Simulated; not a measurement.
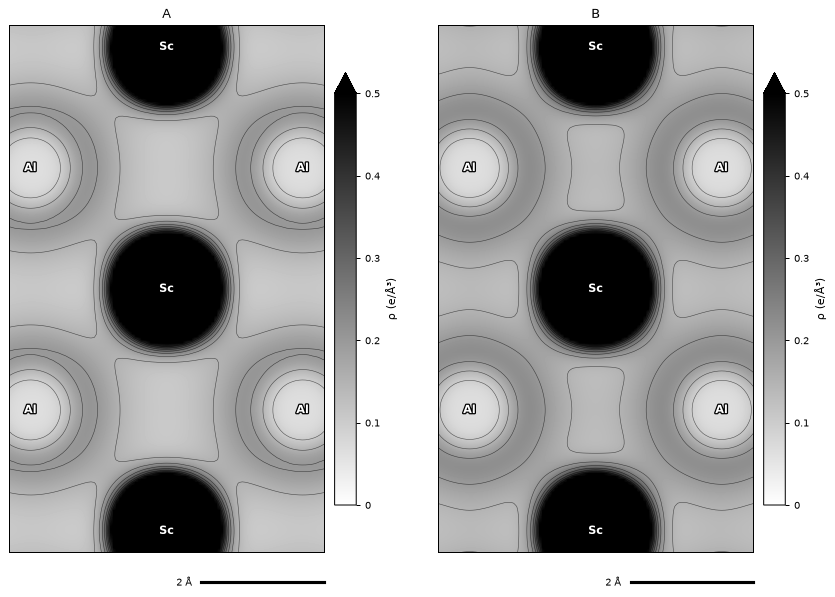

ScAl3. The valence charge density (pseudo) of two cells that differ in size and shape, on the (100) plane of each (indices in the axes of the calculation cell), at one length scale and on one colour scale; one has 16.6 and the other 19.4 Å³ an atom.

The calculation used DFT PBE, scalar-relativistic, plane waves, PAW.

In a PAW calculation such maps are meaningful between the atoms, not at the nuclei.

Q: Which panel shows the smaller cell, and what does the compression change?

A: Panel B is the smaller cell, by 14 % in volume. From the larger cell to the smaller, the shortest Sc–Al contact goes from 2.97 to 2.85 Å, and the density at its midpoint from 0.16 to 0.18 e/Å³; the pressure goes from −7 to 4.0 GPa.

Cost: of two timed runs behind this (PBE single point; inputs of 4 atoms), the shorter took 2.1 s of wall time and the longer 2.4 s, on 2 threads of AMD EPYC 9R45 (Zen 5). The hosts were shared, and the program was a development build.
